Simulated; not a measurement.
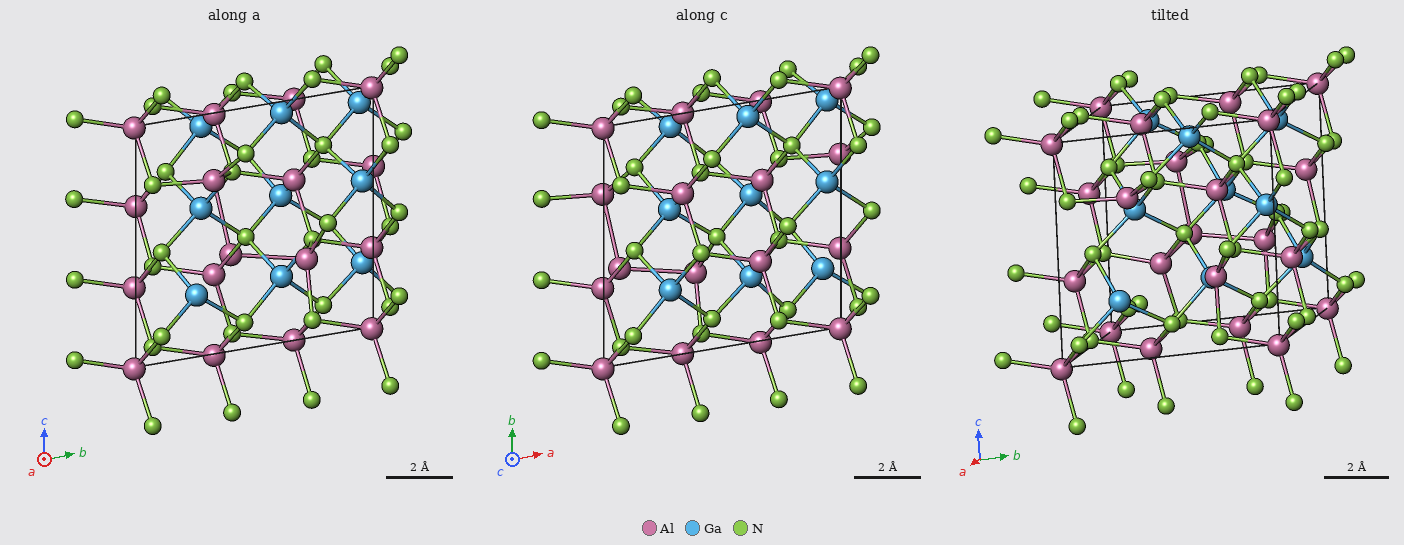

A ball-and-stick rendering, viewed along the a axis, along the c axis and slightly off an axis. The simulation cell is outlined; an atom on or near a face, edge or corner is repeated at each equivalent position. Some atoms of the next cells are drawn as well. Cell: a = 7.526 Å, b = 7.526 Å, c = 7.526 Å, α = 78.44°, β = 78.44°, γ = 78.44°.

Caption:

- Chemical formula Al10Ga9N17.
- Space group: R3m (No. 160). Lattice: rhombohedral (trigonal R).
- The cell holds 36 atoms (10 Al, 9 Ga, 17 N), Z = 1.
- The bonds build a three-dimensional framework.

Starting structure: a structure listed in the Materials Project, repeated into a supercell with a point defect put in. The atoms were relaxed in a fixed cell with DFT PBE, scalar-relativistic, plane waves, PAW.

Run time: the PBE relaxation behind this (36 atoms in its input) took 78 s (wall time) on 4 threads of Arm Neoverse N1, with a peak memory of 1.4 GiB. The host was shared, so the time is rough. The program was a development build.
